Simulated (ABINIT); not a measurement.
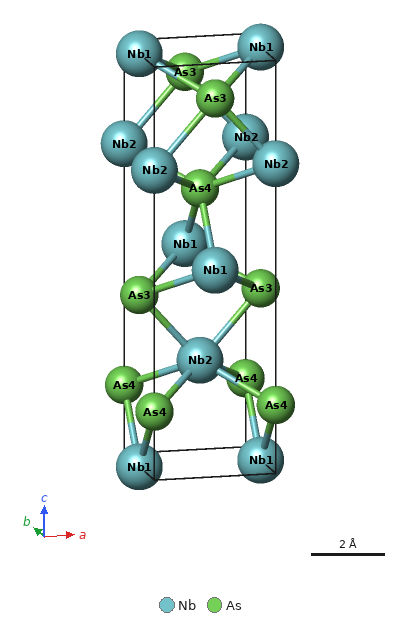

Figure 1. The starting structure (ball-and-stick view of the cell 2 times as large as that of the calculation, set on its symmetry axes, seen slightly off an axis; atoms are numbered from 1 in the order of the input). An atom can appear more than once, as a periodic image. Near neighbours in the periodic cell (some may lie outside the picture): Nb has 6 As at 2.60 to 2.63 Å; As has 6 Nb at 2.60 to 2.63 Å.

## Geometry relaxation, with input and output: NbAs (part 1 of 4)

The run: geometry relaxation of NbAs (4 atoms in the cell). Method and program: Kohn-Sham DFT of a periodic cell, LDA, JTH PAW LDA v2.0, no spin polarisation (ABINIT 10.8.3).

The structure derives from an entry of the Crystallography Open Database.

Input file
```
pp_dirpath "./"
pseudos "Nb.LDA_PW-JTH.xml, As.LDA_PW-JTH.xml"

acell 3*1.0 Angstrom
rprim
    -1.7258500000     1.7258500000     5.8400000000
     1.7258500000    -1.7258500000     5.8400000000
     1.7258500000     1.7258500000    -5.8400000000
ntypat 2
znucl 41 33
natom 4
typat 1 1 2 2
xcart
     0.0000000000     1.7258500000     0.0000000000
     0.0000000000     0.0000000000     8.7600000000
     0.0000000000     1.7258500000     4.8588800000
     0.0000000000     0.0000000000     1.9388800000 Angstrom
chkprim 0
chksymtnons 0
tolsym 1.0e-6

ecut 16.0
pawecutdg 32.0

kptopt 1
ngkpt 7 7 7
nshiftk 1
shiftk 0.0 0.0 0.0

ixc 7

nband 34
occopt 3
tsmear 0.05 eV

nstep 100
tolvrs 1.0e-9

iomode 3
prtwf 0
prtden 0
prteig 0
prtebands 0
enunit 2

ionmov 2
ntime 60
tolmxf 0.0005
optcell 2
dilatmx 1.08
ecutsm 0.5
```

Command:
```bash
abinit run.abi > log 2>&1
```

The program's output
```
.Version 10.8.3 of ABINIT
 Symmetries : space group I4_1 m d (#109); Bravais tI (body-center tetrag.)
================================================================================
 Values of the parameters that define the memory need of the present run
     intxc =       0    ionmov =       2      iscf =      17    lmnmax =      18
     lnmax =       6     mgfft =      48  mpssoang =       3    mqgrid =    3001
     natom =       4  nloc_mem =       2    nspden =       1   nspinor =       1
    nsppol =       1      nsym =       8    n1xccc =       1    ntypat =       2
    occopt =       3   xclevel =       1
       mpw =        1825          nfft =      110592          nkpt =          40
 PAW method is used; the additional fine FFT grid is defined by:
   mgfftf=        72    nfftf =    373248
================================================================================
================================================================================

--------------------------------------------------------------------------------
------------- Echo of variables that govern the present computation ------------
--------------------------------------------------------------------------------
 -outvars: echo values of preprocessed input variables --------
            acell      1.8897261259E+00  1.8897261259E+00  1.8897261259E+00 Bohr
              amu      9.29063800E+01  7.49215900E+01
          chkprim           0
      chksymtnons           0
          dilatmx      1.08000000E+00
             ecut      1.60000000E+01 Hartree
           ecutsm      5.00000000E-01 Hartree
           enunit           2
           ionmov           2
              ixc           7
         kptrlatt        7    0    0      0    7    0      0    0    7
          kptrlen      4.56593737E+01
            natom           4
            nband          34
            ngfft          48      48      48
          ngfftdg          72      72      72
             nkpt          40
            nstep         100
             nsym           8
            ntime          60
           ntypat           2
           occopt           3
          optcell           2
        pawecutdg      3.20000000E+01 Hartree
           prtden           0
        prtebands           0
           prteig           0
            prtwf           0
            rprim     -1.7258500000E+00  1.7258500000E+00  5.8400000000E+00
                       1.7258500000E+00 -1.7258500000E+00  5.8400000000E+00
                       1.7258500000E+00  1.7258500000E+00 -5.8400000000E+00
          spgroup         109
           tolmxf      5.00000000E-04
           tolsym      1.00000000E-06
           tolvrs      1.00000000E-09
           tsmear      1.83746611E-03 Hartree
            typat      1  1  2  2
           useylm           1
           xangst      2.1697024298E-17  1.7258500000E+00  3.2418512319E-16
                      -1.0118186777E-16  1.6319076881E-17  8.7600000000E+00
                       1.3919796895E-16  1.7258500000E+00  4.8588800000E+00
                      -3.5185405916E-17  1.6402441532E-17  1.9388800000E+00
            xcart      4.1001433671E-17  3.2613838344E+00  6.1262109692E-16
                      -1.9120601899E-16  3.0838585933E-17  1.6554000863E+01
                       2.6304603860E-16  3.2613838344E+00  9.1819524787E+00
                      -6.6490780810E-17  3.0996122292E-17  3.6639521910E+00
             xred      5.0000000000E-01  2.3619434322E-17  5.0000000000E-01
                       7.5000000000E-01  7.5000000000E-01 -2.4585795663E-17
                       9.1600000000E-01  4.1600000000E-01  5.0000000000E-01
                       1.6600000000E-01  1.6600000000E-01 -5.4416561066E-18
            znucl       41.00000   33.00000

================================================================================

 chkinp: Checking input parameters for consistency.

================================================================================
== DATASET  1 ==================================================================

--- !DatasetInfo
iteration_state: {dtset: 1, }
dimensions: {natom: 4, nkpt: 40, mband: 34, nsppol: 1, nspinor: 1, nspden: 1, mpw: 1825, }
cutoff_energies: {ecut:  16.0, pawecutdg:  32.0, }
electrons: {nelect:   5.60000000E+01, charge:   0.00000000E+00, occopt:   3.00000000E+00, tsmear:   1.83746611E-03, }
meta: {optdriver: 0, ionmov: 2, optcell: 2, iscf: 17, paral_kgb: 0, }
...

 Exchange-correlation functional for the present dataset will be:
  LDA: Perdew-Wang 92 LSD fit to Ceperley-Alder data - ixc=7
  J.P.Perdew and Y.Wang, PRB 45, 13244 (1992)

 Real(R)+Recip(G) space primitive vectors, cartesian coordinates (Bohr,Bohr^-1):
 R(1)= -3.2613838  3.2613838 11.0360006  G(1)=  0.0000000  0.1533092  0.0453063
 R(2)=  3.2613838 -3.2613838 11.0360006  G(2)=  0.1533092  0.0000000  0.0453063
 R(3)=  3.2613838  3.2613838-11.0360006  G(3)=  0.1533092  0.1533092  0.0000000
 Unit cell volume ucvol=  4.6954318E+02 bohr^3
 Angles (23,13,12)=  1.48353918E+02  1.48353918E+02  4.53631816E+01 degrees

 Coarse grid specifications (used for wave-functions):

 getcut: wavevector=  0.0000  0.0000  0.0000  ngfft=  48  48  48
         ecut(hartree)=     18.662   => boxcut(ratio)=   2.06622

 Fine grid specifications (used for densities):

 getcut: wavevector=  0.0000  0.0000  0.0000  ngfft=  72  72  72
         ecut(hartree)=     37.325   => boxcut(ratio)=   2.18960

--- Pseudopotential description ------------------------------------------------
- pspini: atom type   1  psp file is ./Nb.LDA_PW-JTH.xml
 Pseudopotential format is: paw10
 basis_size (lnmax)=  6 (lmn_size= 18), orbitals=   0   0   1   1   2   2
 Spheres core radius: rc_sph= 2.22094190
 Shapefunction is BESSEL type: shapef(r,l)=aa(1,l)*jl(q(1,l)*r)+aa(2,l)*jl(q(2,l)*r)
 Radius for shape functions =  1.90969629
 Compensation charge density is not taken into account in XC energy/potential

- pspini: atom type   2  psp file is ./As.LDA_PW-JTH.xml
 Pseudopotential format is: paw10
 basis_size (lnmax)=  6 (lmn_size= 18), orbitals=   0   0   1   1   2   2
 Spheres core radius: rc_sph= 2.10391912
 Shapefunction is BESSEL type: shapef(r,l)=aa(1,l)*jl(q(1,l)*r)+aa(2,l)*jl(q(2,l)*r)
 Radius for shape functions =  1.70360438
 Compensation charge density is not taken into account in XC energy/potential

   4.20965343E+03                                ecore*ucvol(ha*bohr**3)
--------------------------------------------------------------------------------

================================================================================

=== [ionmov= 2] Broyden-Fletcher-Goldfarb-Shanno method (forces)
================================================================================

--- Iteration: ( 1/60) Internal Cycle: (1/1)
--------------------------------------------------------------------------------

---SELF-CONSISTENT-FIELD CONVERGENCE--------------------------------------------

--- !BeginCycle
iteration_state: {dtset: 1, itime: 1, icycle: 1, }
solver: {iscf: 17, nstep: 100, nline: 4, wfoptalg: 10, }
tolerances: {tolvrs: 1.00E-09, }
...

     iter   Etot(hartree)      deltaE(h)  residm     nres2
 ETOT  1  -342.08363250264    -3.421E+02 2.149E+00 4.587E+01
 ETOT  2  -343.83283642381    -1.749E+00 4.150E-02 1.118E+01
 ETOT  3  -343.82561561319     7.221E-03 1.135E-02 3.299E+00
 ETOT  4  -343.82534289603     2.727E-04 1.051E-02 1.888E-01
 ETOT  5  -343.82512977242     2.131E-04 3.305E-03 2.087E-02
 ETOT  6  -343.82513176540    -1.993E-06 1.328E-03 3.059E-03
 ETOT  7  -343.82513167021     9.519E-08 3.729E-04 4.113E-04
 ETOT  8  -343.82513108782     5.824E-07 4.424E-04 8.943E-06
 ETOT  9  -343.82513109773    -9.910E-09 1.363E-04 2.369E-06
 ETOT 10  -343.82513109654     1.194E-09 2.355E-04 8.941E-08
 ETOT 11  -343.82513109654    -6.253E-12 2.523E-04 1.090E-09
 ETOT 12  -343.82513109654     2.274E-12 4.000E-04 1.262E-10

 At SCF step   12       nres2   =  1.26E-10 < tolvrs=  1.00E-09 =>converged.

 Cartesian components of stress tensor (hartree/bohr^3)
  sigma(1 1)=  2.07326022E-04  sigma(3 2)=  0.00000000E+00
  sigma(2 2)=  2.07326022E-04  sigma(3 1)=  0.00000000E+00
  sigma(3 3)=  1.49174788E-04  sigma(2 1)=  0.00000000E+00

--- !ResultsGS
iteration_state: {dtset: 1, itime: 1, icycle: 1, }
comment   : Summary of ground state results
lattice_vectors:
- [ -3.2613838,   3.2613838,  11.0360006, ]
- [  3.2613838,  -3.2613838,  11.0360006, ]
- [  3.2613838,   3.2613838, -11.0360006, ]
lattice_lengths: [  11.96104,   11.96104,   11.96104, ]
lattice_angles: [148.354, 148.354,  45.363, ] # degrees, (23, 13, 12)
lattice_volume:   4.6954318E+02
convergence: {deltae:  2.274E-12, res2:  1.262E-10, residm:  4.000E-04, diffor: null, }
etotal    :  -3.43825131E+02
entropy   :   0.00000000E+00
fermie    :   4.22963903E-01
cartesian_stress_tensor: # hartree/bohr^3
- [  2.07326022E-04,   0.00000000E+00,   0.00000000E+00, ]
- [  0.00000000E+00,   2.07326022E-04,   0.00000000E+00, ]
- [  0.00000000E+00,   0.00000000E+00,   1.49174788E-04, ]
pressure_GPa:  -5.5295E+00
xred      :
- [  5.0000E-01,   2.3619E-17,   5.0000E-01, Nb]
- [  7.5000E-01,   7.5000E-01,  -2.4586E-17, Nb]
- [  9.1600E-01,   4.1600E-01,   5.0000E-01, As]
- [  1.6600E-01,   1.6600E-01,  -5.4417E-18, As]
cartesian_forces: # hartree/bohr
- [  1.29300779E-18,  -4.41715684E-19,  -5.46996227E-03, ]
- [ -8.34584131E-19,  -8.34584131E-19,  -5.46996227E-03, ]
- [  6.38149907E-19,   6.38149907E-19,   5.46996227E-03, ]
- [ -1.09657357E-18,   6.38149907E-19,   5.46996227E-03, ]
force_length_stats: {min:   5.46996227E-03, max:   5.46996227E-03, mean:   5.46996227E-03, }
...

 Integrated electronic density in atomic spheres:
 ------------------------------------------------
 Atom  Sphere_radius  Integrated_density
    1        2.22094         10.14650171
    2        2.22094         10.14650171
    3        2.10392         12.81388782
    4        2.10392         12.81388782

---OUTPUT-----------------------------------------------------------------------

 Cartesian coordinates (xcart) [bohr]
  4.10014336705874E-17  3.26138383439795E+00  6.12621096923807E-16
 -1.91206018992155E-16  3.08385859328767E-17  1.65540008629522E+01
  2.63046038595619E-16  3.26138383439795E+00  9.18195247865081E+00
 -6.64907808095470E-17  3.09961222924269E-17  3.66395219100008E+00
 Reduced coordinates (xred)
  5.00000000000000E-01  2.36194343222965E-17  5.00000000000000E-01
  7.50000000000000E-01  7.50000000000000E-01 -2.45857956625461E-17
  9.16000000000000E-01  4.16000000000000E-01  5.00000000000000E-01
  1.66000000000000E-01  1.66000000000000E-01 -5.44165610664353E-18
 Cartesian forces (fcart) [Ha/bohr]; max,rms= 5.46996E-03 3.15808E-03 (free atoms)
  1.29300779202434E-18 -4.41715683952463E-19 -5.46996226563040E-03
 -8.34584130987733E-19 -8.34584130987733E-19 -5.46996226563040E-03
  6.38149907470098E-19  6.38149907470098E-19  5.46996226563040E-03
 -1.09657356850671E-18  6.38149907470098E-19  5.46996226563040E-03
 Gradient of E wrt nuclear positions in reduced coordinates (gred)
  6.03665067103744E-02  6.03665067103743E-02 -6.03665067103744E-02
  6.03665067103743E-02  6.03665067103743E-02 -6.03665067103743E-02
 -6.03665067103744E-02 -6.03665067103744E-02  6.03665067103743E-02
 -6.03665067103743E-02 -6.03665067103743E-02  6.03665067103743E-02
 Scale of Primitive Cell (acell) [bohr]
  1.88972612590778E+00  1.88972612590778E+00  1.88972612590778E+00
 Real space primitive translations (rprimd) [bohr]
 -3.26138383439795E+00  3.26138383439795E+00  1.10360005753014E+01
  3.26138383439795E+00 -3.26138383439795E+00  1.10360005753014E+01
  3.26138383439795E+00  3.26138383439795E+00 -1.10360005753014E+01
 Unitary Cell Volume (ucvol) [Bohr^3]=  4.69543177079240E+02
 Angles (23,13,12)= [degrees]
  1.48353918339733E+02  1.48353918339733E+02  4.53631815555825E+01
 Lengths [Bohr]
  1.19610433377945E+01  1.19610433377945E+01  1.19610433377945E+01
 Stress tensor in cartesian coordinates (strten) [Ha/bohr^3]
  2.07326022456177E-04  0.00000000000000E+00  0.00000000000000E+00
  0.00000000000000E+00  2.07326022456208E-04  0.00000000000000E+00
  0.00000000000000E+00  0.00000000000000E+00  1.49174787992326E-04
 Total energy (etotal) [Ha]= -3.43825131096542E+02

--- Iteration: ( 2/60) Internal Cycle: (1/1)
--------------------------------------------------------------------------------

---SELF-CONSISTENT-FIELD CONVERGENCE--------------------------------------------

--- !BeginCycle
iteration_state: {dtset: 1, itime: 2, icycle: 1, }
solver: {iscf: 17, nstep: 100, nline: 4, wfoptalg: 10, }
tolerances: {tolvrs: 1.00E-09, }
...

     iter   Etot(hartree)      deltaE(h)  residm     nres2
 ETOT  1  -343.83737691297    -3.438E+02 8.157E+00 7.952E+00
 ETOT  2  -343.82733395702     1.004E-02 1.854E-02 4.411E-01
 ETOT  3  -343.82646027947     8.737E-04 1.491E-03 8.541E-02
 ETOT  4  -343.82636773817     9.254E-05 1.750E-03 5.395E-03
 ETOT  5  -343.82636970873    -1.971E-06 6.753E-04 2.088E-03
 ETOT  6  -343.82636874995     9.588E-07 3.578E-04 1.087E-04
 ETOT  7  -343.82636893445    -1.845E-07 3.133E-04 1.486E-05
 ETOT  8  -343.82636891578     1.867E-08 1.450E-04 1.198E-06
 ETOT  9  -343.82636891163     4.155E-09 1.071E-04 8.507E-08
 ETOT 10  -343.82636891021     1.414E-09 5.717E-05 2.240E-09
 ETOT 11  -343.82636891004     1.707E-10 3.992E-05 3.539E-10

 At SCF step   11       nres2   =  3.54E-10 < tolvrs=  1.00E-09 =>converged.

 Cartesian components of stress tensor (hartree/bohr^3)
  sigma(1 1)=  9.99197005E-05  sigma(3 2)=  0.00000000E+00
  sigma(2 2)=  9.99197005E-05  sigma(3 1)=  0.00000000E+00
  sigma(3 3)=  7.18529004E-05  sigma(2 1)=  0.00000000E+00

--- !ResultsGS
iteration_state: {dtset: 1, itime: 2, icycle: 1, }
comment   : Summary of ground state results
lattice_vectors:
- [ -3.2410987,   3.2410987,  10.9866118, ]
- [  3.2410987,  -3.2410987,  10.9866118, ]
- [  3.2410987,   3.2410987, -10.9866118, ]
lattice_lengths: [  11.90441,   11.90441,   11.90441, ]
lattice_angles: [148.402, 148.402,  45.292, ] # degrees, (23, 13, 12)
lattice_volume:   4.6164517E+02
convergence: {deltae:  1.707E-10, res2:  3.539E-10, residm:  3.992E-05, diffor: null, }
etotal    :  -3.43826369E+02
entropy   :   0.00000000E+00
fermie    :   4.32210618E-01
cartesian_stress_tensor: # hartree/bohr^3
- [  9.99197005E-05,   0.00000000E+00,   0.00000000E+00, ]
- [  0.00000000E+00,   9.99197005E-05,   0.00000000E+00, ]
- [  0.00000000E+00,   0.00000000E+00,   7.18529004E-05, ]
pressure_GPa:  -2.6645E+00
xred      :
- [  4.9975E-01,  -2.4782E-04,   5.0000E-01, Nb]
- [  7.4975E-01,   7.4975E-01,  -2.4442E-17, Nb]
- [  9.1625E-01,   4.1625E-01,   5.0000E-01, As]
- [  1.6625E-01,   1.6625E-01,  -5.4782E-18, As]
cartesian_forces: # hartree/bohr
- [ -8.90324659E-19,  -4.56643790E-19,  -4.38150541E-03, ]
- [ -1.55459419E-18,  -1.12091332E-18,  -4.38150541E-03, ]
- [  2.82814035E-18,   2.39445948E-18,   4.38150541E-03, ]
- [ -3.83221503E-19,  -8.16902372E-19,   4.38150541E-03, ]
force_length_stats: {min:   4.38150541E-03, max:   4.38150541E-03, mean:   4.38150541E-03, }
...

 Integrated electronic density in atomic spheres:
 ------------------------------------------------
 Atom  Sphere_radius  Integrated_density
    1        2.22094         10.16097694
    2        2.22094         10.16097694
    3        2.10392         12.83409441
    4        2.10392         12.83409441

---OUTPUT-----------------------------------------------------------------------
```

Run time: a run of the LDA cell relaxation behind this (4 atoms in its input) took 18 min (wall time) on one thread of Arm Neoverse V2. The host was shared, so the time is rough.
